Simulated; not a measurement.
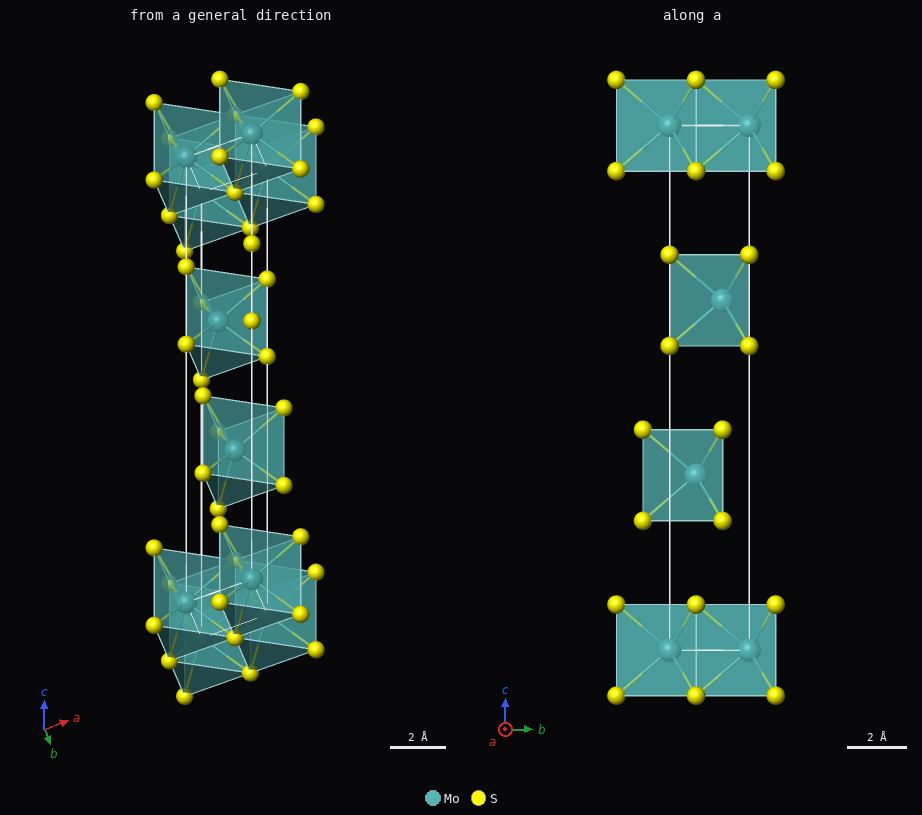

Structure drawing (polyhedral), viewed from a general direction and along the a axis. Lines trace the edges of the conventional unit cell. A few atoms beyond the faces are included.

Unit-cell dimensions: a = 3.15 Å, b = 3.15 Å, c = 17.99 Å, α = 90.00°, β = 90.00°, γ = 120.00°.

Pairs joined by sticks: Mo–S up to 3.02 Å (cut-off distances).

The composition is MoS2.

**What are the crystal system and the lattice centring?**

Rhombohedral (trigonal R) lattice; the crystal system is trigonal.

**Which of the 230 space groups is it?**

R3m (No. 160), with Mo on 3a, S on 3a and S on 3a.

**Describe the environment of the S atoms.**

Each S has three Mo in a trigonal pyramidal arrangement at about 2.4 Å.

**How do the bonded atoms link up through the crystal?**

The bonds build MoS2 layers parallel to (001).

**Which polyhedra are drawn, and how are they linked?**

The polyhedra are MoS6 trigonal prisms; they share edges.

The structure comes from a structure as deposited in the Crystallography Open Database. This is the structure after a relaxation with DFT PBE+D3(BJ), scalar-relativistic, plane waves, PAW.

Time and hardware: the PBE+D3(BJ) cell relaxation behind this (3 atoms in its input) took 94 s (wall time) on one thread of Intel Xeon 6975P-C (Granite Rapids), with a peak memory of 0.67 GiB. Command: `dft run input.yaml --threads 1 --pin off --max-ram 2560MiB --backend cpu --events-out ev --progress --plain --runs-dir out`. The host was shared with other jobs. The program was a development build.
